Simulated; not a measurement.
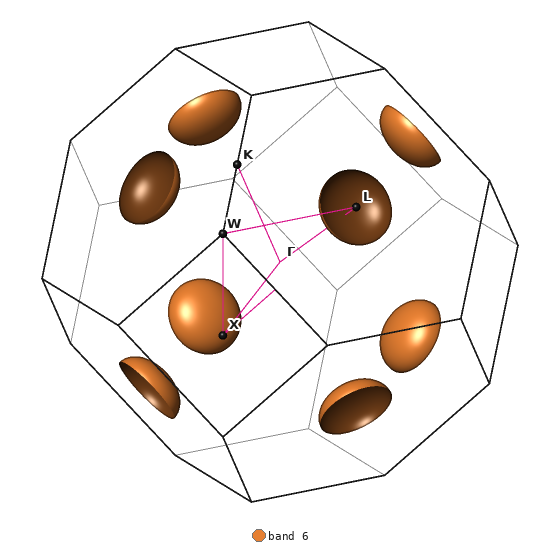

Constant-energy surfaces of KH (Fm-3m), 0.20 eV above the conduction-band minimum (one colour a band).

Level of theory: DFT PBE, scalar-relativistic, plane waves, PAW; levels and slopes on a dense k mesh at the converged density. No spin polarisation. Mesh 34×34×34, interpolated with the band slopes. Cell and positions as given, without relaxation.

Masses come from a second pass at points close to the extrema; at the energies drawn a band may no longer be parabolic.

> Describe the band extrema that these surfaces surround.

Band 6 forms the conduction edge. Within this energy: four equivalent minima at L, principal masses 0.33, 0.75 and 0.75 mₑ.

> And the gap?

The gap is direct, 3.43 eV at this level of theory (semilocal functionals give gaps that are too small, and can reorder valleys that lie close).

Cost: 13 s on 1 thread of Intel(R) Xeon(R) Platinum 8488C (Sapphire Rapids) (shared host), peak memory 0.56 GiB.
